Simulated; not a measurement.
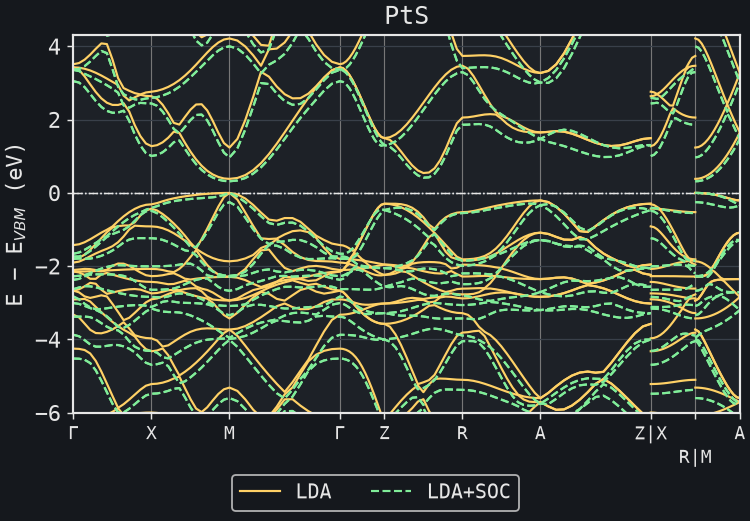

Band structures of PtS, space group P4_2/mmc, 4 atoms in the cell (a = 3.494 Å, c = 6.116 Å (tetragonal axes)), by two methods on the same cell. Each is counted from its own valence-band top.

Question: How do the methods compare?

Answer: LDA gives a gap of 0.38 eV along the path and LDA+SOC gives a gap of 0.32 eV along the path.

Settings. LDA: built-in PAW, no spin polarisation, no spin-orbit coupling, 8×8×5 k mesh, 420 eV cutoff, Fermi-Dirac smearing of 0.05 eV. LDA+SOC: built-in PAW, spin-orbit coupling, no magnetisation, 6×6×4 k mesh, 420 eV cutoff, Fermi-Dirac smearing of 0.05 eV.

Bands are joined in order of energy. The cell is at −6 GPa in LDA+SOC and −6 GPa in LDA. The PAW data sets were made with another functional. LDA, GGA and most meta-GGA functionals understate gaps. The cell comes from a database of computed structures, and whether it is the stable form of this composition wasn't checked.

Wall times with 4 atoms in the input: LDA band structure, 8.7 s; LDA band structure with spin-orbit coupling, 90 s. They ran on one thread of Intel Xeon at 2.3 GHz. Each time covers all that its run computed. The hosts were shared, so the times are rough. The program was a development build.
